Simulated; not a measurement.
This input was run:

```yaml
crystal:
  lattice:
    - [-1.866399, 1.866399, 5.966931]
    - [1.866399, -1.866399, 5.966931]
    - [1.866399, 1.866399, -5.966931]
  atoms:
    - { symbol: Cu, position: [0.0, 0.0, 0.0] }
    - { symbol: F, position: [0.0, 0.5, 0.5] }
    - { symbol: F, position: [0.5, 0.0, 0.5] }
kpoints:
  mp_grid: { grid: [10, 10, 10] }
  band_path:
    path:
      - [0.0, 0.0, 0.0]
      - [-0.5, 0.5, 0.0]
      - [-0.5, 0.5, -0.0489189311]
      - [-0.2744594655, 0.2744594655, -0.2744594655]
      - [0.0, 0.0, 0.0]
      - [0.5, 0.5, -0.5]
      - [0.2744594655, 0.7255405345, -0.7255405345]
      - [0.0, 0.5, -0.5]
    npoints: 10
scf:
  occupations: { method: fermi_dirac, width: 0.05 }
hamiltonian:
  xc: r2scan
  pseudopotentials: { kind: all_electron, lapw: { basis_error: 0.002 } }
output:
  forces: true
  stress: true
  eigenvalues: true
```

System: CuF2, space group I4/mmm (No. 139), 3 atoms in the primitive cell.

Level of theory: r2SCAN, all-electron LAPW, no spin polarisation, no spin-orbit coupling, 10×10×10 k mesh, Fermi-Dirac smearing of 0.05 eV.

What will the band structure look like? The path is Γ–X–Y–Σ–Γ–Z–Σ1–N.

A metal: 1 band crosses the Fermi level along this path. Bands cross the Fermi level on Γ–X and Y–Σ, and not on X–Y, Σ–Γ, Γ–Z, Z–Σ1 and Σ1–N. At Z the nearest levels lie 1.41 eV below and 4.78 eV above the Fermi level.

An odd number of electrons without spin polarisation forces a metal; a magnetic or distorted state may lie lower. The run has no spin polarisation, though such a crystal can be magnetic. Semilocal functionals often make such compounds metallic where correlation or magnetic order opens a gap, which also shifts bond lengths. The cell comes from a database of computed structures, and whether it is the stable form of this composition wasn't checked. Bands are joined in order of energy, so crossings between the computed points show as kinks or gaps. In reduced coordinates of the cell that was run, X is (−0.5, 0.5, 0), Y is (−0.5, 0.5, −0.049), Σ is (−0.274, 0.274, −0.274), Z is (0.5, 0.5, −0.5), Σ1 is (0.274, 0.726, −0.726) and N is (0, 0.5, −0.5).

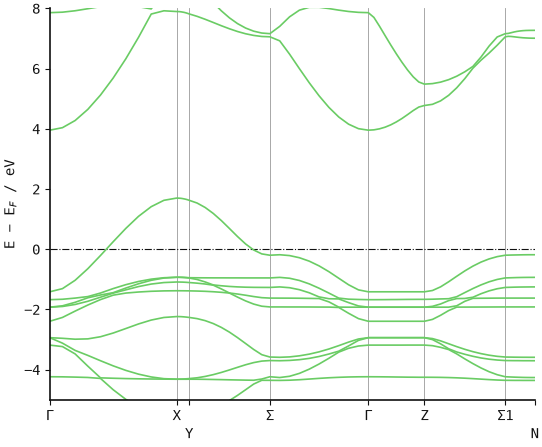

Band structure. Energies are counted from the Fermi level. The path runs straight from each named point to the next.

Timing: the r2SCAN band structure behind this (3 atoms in its input) took 57 s of wall time on 2 threads of Arm Neoverse V2, with a peak memory of 1.1 GiB. Command: `dft run input.yaml --threads 2 --pin off --max-ram 8192MiB --backend cpu --events-out ev --progress --plain --runs-dir out`. The host was shared with other jobs. The program was a development build.
